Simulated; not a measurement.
```cif
data_structure
_symmetry_space_group_name_H-M 'P 1'
_symmetry_Int_Tables_number 1
_cell_length_a 3.5558
_cell_length_b 3.5558
_cell_length_c 6.1404
_cell_angle_alpha 90.000
_cell_angle_beta 90.000
_cell_angle_gamma 120.000
_cell_volume 67.23
loop_
_atom_site_label
_atom_site_type_symbol
_atom_site_fract_x
_atom_site_fract_y
_atom_site_fract_z
_atom_site_occupancy
Al1 Al 0.00000 0.00000 0.00000 1
Al2 Al 0.66667 0.33333 0.33333 1
Al3 Al 0.33333 0.66667 0.66667 1
Co1 Co 0.33333 0.66667 0.16667 1
Co2 Co 0.00000 0.00000 0.50000 1
Co3 Co 0.66667 0.33333 0.83333 1
```

Space group R-3m; a cell that goes back to a database of computed crystals (as listed there, or changed since), not necessarily the ambient phase; computed pressure about 23 GPa in this cell; the program warned that a starting moment wasn't kept; spin-polarised, but the moments vanished.

These are results of DFT PBE, scalar-relativistic, plane waves, PAW, not measurements.

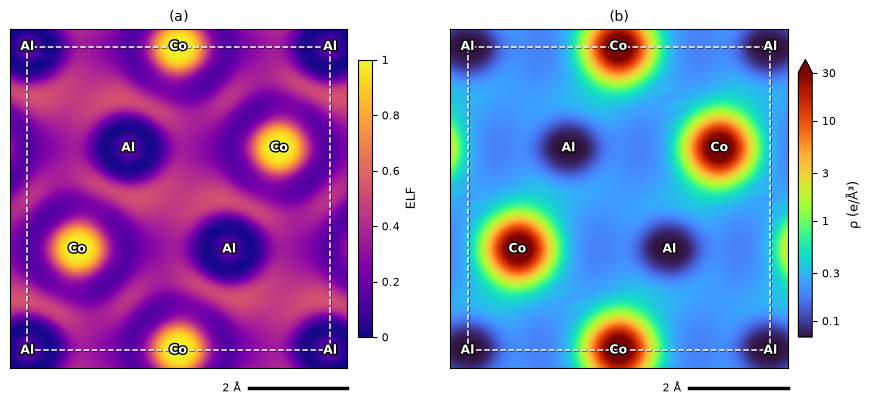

AlCo. (a) ELF; (b) valence pseudo-density on the (110) plane of the conventional cell.

Core electrons are frozen (PAW), and the valence fields are smoothed inside the atomic spheres.

Read the bonding off the picture.

- The section cuts through Al and Co sites.
- Al–Co (2.29 Å): the density is about 0.4 e/Å³ at the midpoint; the ELF is about 0.40 at the midpoint.
- Between the atoms the lowest density in this plane is 0.18 e/Å³.
- The features right at Co lie inside the PAW spheres, where the map follows smoothed inner orbitals and isn't to be read closely.

A run of the PBE single point behind this (2 atoms in its input) took 46 s of wall time on one thread of Arm Neoverse V2, with a peak memory of 0.57 GiB. Launch command: `dft run input.yaml --threads 1 --pin off --max-ram 2560MiB --backend cpu --events-out ev --progress --plain --runs-dir out`. The host was shared, so the time is rough. The program was a development build.
